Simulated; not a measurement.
A periodic structure is given below.

```yaml
crystal:
  lattice:
    - [3.18778, 0.00000, 0.00000]
    - [-1.59389, 2.76069, 0.00000]
    - [0.00000, 0.00000, 14.87128]
  atoms:
    - { symbol: W, position: [0.33333, 0.66667, 0.25000] }
    - { symbol: W, position: [0.66667, 0.33333, 0.75000] }
    - { symbol: S, position: [0.33333, 0.66667, 0.64435] }
    - { symbol: S, position: [0.66667, 0.33333, 0.14435] }
    - { symbol: S, position: [0.33333, 0.66667, 0.85565] }
    - { symbol: S, position: [0.66667, 0.33333, 0.35565] }
```

### Summarise the structure in words.

The stoichiometry is WS₂. Symmetry: P6_3/mmc (No. 194), primitive hexagonal lattice. The structure type is 2H molybdenite (MoS₂) type. In the cell are 2 W, 4 S, which makes 2 formula units. The polyhedra are WS6 trigonal prisms; they share edges. The neighbours of W are six S in a trigonal prismatic arrangement at 2.42 Å. Each S has three W in a trigonal pyramidal arrangement at 2.42 Å. Some metal-metal contacts may not be counted. The contacts within bonding distance build WS2 layers parallel to (001).

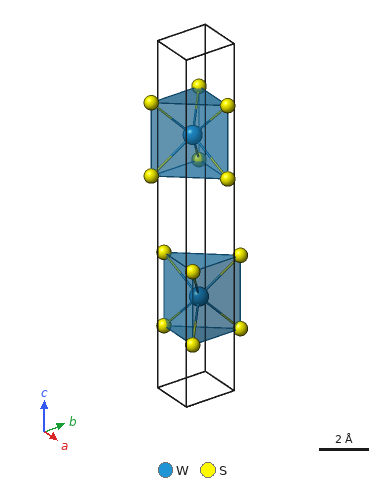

Structure drawing (polyhedral), viewed slightly off an axis. The lines enclose the conventional unit cell; boundary atoms appear with their images. A few atoms beyond the faces are included. Colours: tungsten blue, sulfur yellow.

The initial geometry was a structure listed in the Materials Project. Earlier steps of the study may have refined or changed the cell and positions. It was run through an electronic-structure code as a DFT input.

Time and hardware: a run of the calculation behind this (6 atoms in its input) took 6.2 s of wall time on 4 threads of Arm Neoverse V1, with a peak memory of 0.49 GiB. The command was `dft run input.yaml --threads 4 --pin off --max-ram 6144MiB --backend cpu --events-out ev --progress --plain --runs-dir out`. The host was shared, so the time is rough. The program was a development build.
